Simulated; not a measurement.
Input

```
crystal:
  lattice:
    - [3.9478577312, 0.0, 0.0]
    - [0.0, 3.9478577312, 0.0]
    - [0.0, 0.0, 3.9478577312]
  atoms:
    - { symbol: Na, position: [0.0, 0.0, 0.0] }
    - { symbol: Ta, position: [0.5, 0.5, 0.5] }
    - { symbol: O, position: [0.5, 0.0, 0.5] }
    - { symbol: O, position: [0.0, 0.5, 0.5] }
    - { symbol: O, position: [0.5, 0.5, 0.0] }
basis:
  ecutwfc: 420
kpoints:
  mp_grid: { grid: [8, 8, 8] }
hamiltonian:
  xc: pbe
scf:
  occupations: { method: gaussian, width: 0.02 }
output:
  forces: true
  stress: true
  eigenvalues: true
  write_density: true
  write_potential: true
  elf: true
  volumetric_format: npy
relax:
  adjacent_minimum: "off"
  f_tol: 0.005
  max_steps: 80
  cell: { stress_tol: 0.05 }
```

Run with:

```sh
dft run input.yaml --threads 4 --pin off --max-ram 6144MiB --backend cpu --events-out ev --progress --plain --runs-dir out
```

Below, planes, directions and counts refer to the conventional cell (a = 3.98 Å, b = 3.98 Å, c = 3.98 Å, α = 90.00°, β = 90.00°, γ = 90.00°).

The fields are those of the relaxed geometry.

Space group Pm-3m; a structure from a database of computed crystals, not necessarily the ambient phase.

The calculation used DFT PBE, scalar-relativistic, plane waves, PAW.

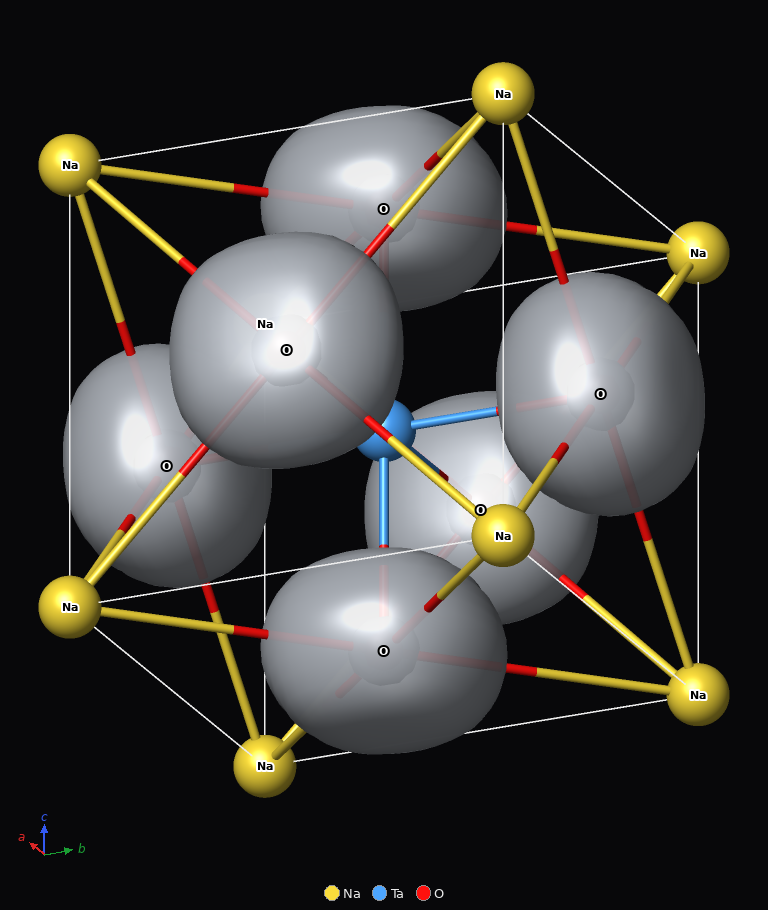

NaTaO3. Isosurface of the electron localisation function at 0.6 (grey), seen at an oblique angle. Only the valence region is drawn (cores and ρ < 0.01 e/Å³ removed). Sticks mark near contacts.

Describe the localisation domains.

At this value the surface marks out three regions wrapped around O (the valence shell of each), counted in one cell of 5 atoms. Any copies at cell faces, edges or corners count once. Profiles from the grid: Ta–O (1.99 Å): the ELF peaks at about 0.85 in the valence shell of O, 0.6 Å from its nucleus, and drops to about 0.20 between the two atoms: no localised pair shows between them. Na–O (2.81 Å): the ELF is about 0.10 at the midpoint: a largely ionic contact.

Run time: a run of the PBE cell relaxation behind this (5 atoms in its input) took 4.7 s of wall time on 4 threads of Intel Xeon 6975P-C (Granite Rapids), with a peak memory of 0.45 GiB. The host was shared, and the program was a development build.
